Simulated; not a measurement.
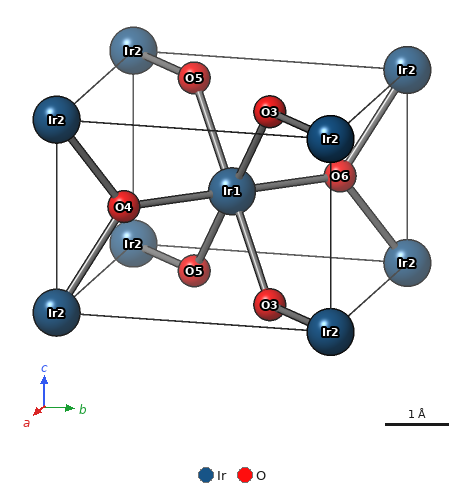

Figure 1. The structure as given in the input (ball-and-stick view of the cell of the calculation, seen slightly off an axis; atoms are numbered from 1 in the order of the input).

# Single-point calculation of IrO₂

The run: single-point calculation of IrO₂ (P4₂/mnm, 6 atoms in the cell). Method and program: DFT, PBE, plane waves, PAW (unnamed code).

The structure derives from a Materials Project entry. The run did not end well. Figures and captions count atoms from 1; the log counts them from 0 in places.

Input
```yaml
crystal:
  lattice:
    - [4.5433004632, 0.0, 0.0]
    - [0.0, 4.5433004632, 0.0]
    - [0.0, 0.0, 3.1842681925]
  atoms:
    - { symbol: Ir, position: [0.5, 0.5, 0.5] }
    - { symbol: Ir, position: [0.0, 0.0, 0.0] }
    - { symbol: O, position: [0.6916497842, 0.6916497842, 0.0] }
    - { symbol: O, position: [0.8083502158, 0.1916497842, 0.5] }
    - { symbol: O, position: [0.3083502158, 0.3083502158, 0.0] }
    - { symbol: O, position: [0.1916497842, 0.8083502158, 0.5] }
basis:
  precision: f64
kpoints:
  mp_grid: { grid: [8, 8, 12] }
hamiltonian:
  xc: pbe
  pseudopotentials: { kind: paw, source: jth }
scf:
  occupations: { method: gaussian, width: 0.1 }
  eigensolver: { kind: davidson }
output:
  forces: true
  eigenvalues: true
  stress: true
```

Hardware: 1 thread of Arm Neoverse V1, 24 GiB of memory available, shared host.

Command:
```bash
dft run input.yaml --threads 1 --pin off --max-ram 2560MiB --backend cpu --events-out ev --progress --plain --runs-dir out
```

Log
```
Warning: [file] the checks of this Ir dataset prove no rule for summing its radial tables, as where they were carried onto another mesh than they were made on, and Gregory's rule is taken, under which a leading mesh point left out moves its sums only by what lay on the interval it spanned. That does not make them correct, and they differ from Quantum ESPRESSO's on this file; a re-export a fraction of a mesh step off can move them. hamiltonian.pseudopotentials.radial_quadrature: simpson_from_first_knot sums it by `pw.x`'s rule; on a PAW file no value gives `pw.x`'s numbers. What more to know: hamiltonian.pseudopotentials.radial_quadrature, in the input reference
Warning: [file] the checks of this O dataset prove no rule for summing its radial tables, as where they were carried onto another mesh than they were made on, and Gregory's rule is taken, under which a leading mesh point left out moves its sums only by what lay on the interval it spanned. That does not make them correct, and they differ from Quantum ESPRESSO's on this file; a re-export a fraction of a mesh step off can move them. hamiltonian.pseudopotentials.radial_quadrature: simpson_from_first_knot sums it by `pw.x`'s rule; on a PAW file no value gives `pw.x`'s numbers. What more to know: hamiltonian.pseudopotentials.radial_quadrature, in the input reference
Engine: dft, aarch64-unknown-linux-gnu
Pseudopotentials: kind: paw
Pseudopotential: Ir, paw, valence charge 15, recommended cutoff 720 eV (normal), Ir.paw
Pseudopotential: O, paw, valence charge 6, recommended cutoff 1380 eV (normal), O.paw
Functional definition: PBE
  parameter kappa = 0.804
  parameter beta = 0.06672455060314922
  exchange = pbe_x(kappa = kappa, mu = beta*pi^2/3)
  correlation = pbe_c(beta = beta)
Crystal: 6 atoms, lattice volume = 65.728 Å³
Basis set: ecut = 1380 eV, 7683 PW (Γ), exchange–correlation on 120×120×80 points (8 copies of the dense FFT grid, shifted against one another)
Bands: 33, of which v1, the nominal top of the filled ones, is band 27 counted from 1 (26 counted from 0)
Symmetry: 16 space group operations
Space group: P42/mnm (ITA 136), of the structure as read, at distance tolerance 4.0e-5 Å
k-points: 105 of 768
Non-local potential: Ir, projectors of the file, l = 0: 2, l = 1: 2, l = 2: 2
Non-local potential: O, projectors of the file, l = 0: 2, l = 1: 2
PAW form: soft (Blöchl's): semilocal exchange-correlation on the pseudo side does not see the compensation charge
PAW one-centre angular grid: Ir, 590 points (default); XC on 64 Gauss nodes
PAW one-centre angular grid: O, 110 points (default); XC on 64 Gauss nodes
Initial density: superposition of atomic densities (chi_scale 0.1, normalization cell, long waves kept (reshape's long-wave potential 0.00 eV rms))
Initial wavefunctions: pseudopotential atomic-orbital guess
Functional: x = pbe(κ = 0.804, μ = 0.2195149727645171), c = pbe(β = 0.06672455060314922)
SCF iter   1: F=—  HF=-24583.728731 eV  |F-HF|=—  |Δ(HF+E_count)|=         —  Δρ=8.70e-2  dr2=3.69e0  ethr=1.00e-1  ⟨swp⟩=3.7  Hψ=12640  notcnv=0
preconditioner: auto → Kerker (q_TF=auto, 2.640 Å⁻¹)  [metal: Δε(μ)=0.005 eV  Ē_g=11.098 eV  σ=0.100 eV  W_gap=0.03  n_scr=18 (ndim 8)  ℏωp=29.7 eV  f_vac=0.000  D(μ)=2.71/eV (n_scr^D=18)]
SCF iter   2: F=—  HF=-24583.465751 eV  |F-HF|=—  |Δ(HF+E_count)|=   2.63e-1  Δρ=4.69e-2  dr2=1.11e0  ethr=6.84e-3  ⟨swp⟩=2.4  Hψ=6979  notcnv=0  defer=1
iter 3 solved again at ethr=1.64e-5 eV; its pass at ethr=2.05e-3 eV (dr2=8.86e-3 eV) is discarded
SCF iter   3: F=—  HF=-24583.333577 eV  |F-HF|=—  |Δ(HF+E_count)|=   1.32e-1  Δρ=5.15e-3  dr2=8.42e-3  ethr=1.64e-5  ⟨swp⟩=6.2  Hψ=19800  notcnv=0  defer=93
SCF iter   4: F=—  HF=-24583.334511 eV  |F-HF|=—  |Δ(HF+E_count)|=   9.34e-4  Δρ=1.39e-3  dr2=1.31e-3  ethr=1.56e-5  ⟨swp⟩=3.4  Hψ=8573  notcnv=0
SCF iter   5: F=—  HF=-24583.334574 eV  |F-HF|=—  |Δ(HF+E_count)|=   6.23e-5  Δρ=3.73e-4  dr2=6.23e-5  ethr=2.42e-6  ⟨swp⟩=4.2  Hψ=7699  notcnv=0
SCF iter   6: F=—  HF=-24583.334630 eV  |F-HF|=—  |Δ(HF+E_count)|=   5.59e-5  Δρ=1.15e-4  dr2=7.07e-6  ethr=1.15e-7  ⟨swp⟩=4.4  Hψ=8708  notcnv=0  defer=1
SCF iter   7: F=—  HF=-24583.334635 eV  |F-HF|=—  |Δ(HF+E_count)|=   5.80e-6  Δρ=2.86e-5  dr2=5.15e-7  ethr=1.31e-8  ⟨swp⟩=3.9  Hψ=7686  notcnv=0
```

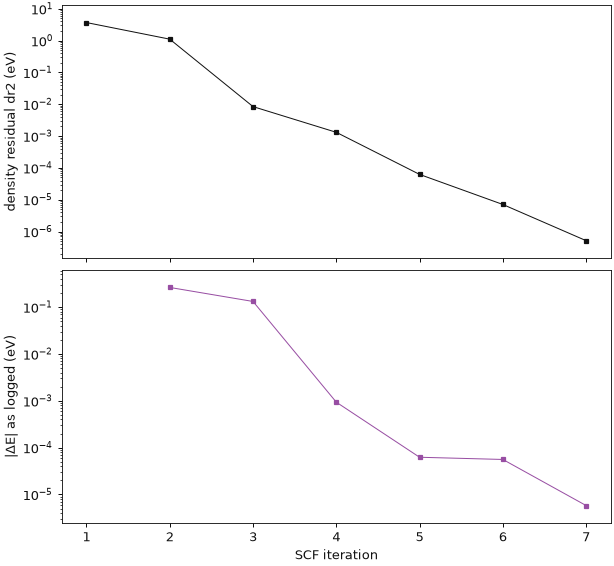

Figure 2. Convergence of the self-consistent field: density residual dr2 and size of the energy change against the SCF iteration. The run ended after 7 iterations.

```
Error: SIGTERM received: cancelled by the caller after 7 completed SCF iterations
```

Outcome

- outcome: stopped at the time limit
- space group (tolerance 0.01 Å): P4₂/mnm (136)
- wall time: 70 s
- peak memory: 0.9 GiB

What went wrong

Settings chosen away from the usual ones: scf.eigensolver.kind set to davidson; basis.precision set to f64; hamiltonian.pseudopotentials set to {"kind": "paw", "source": "jth"}; basis.ecutwfc removed. The run was cut off by its time limit, so the output is incomplete.
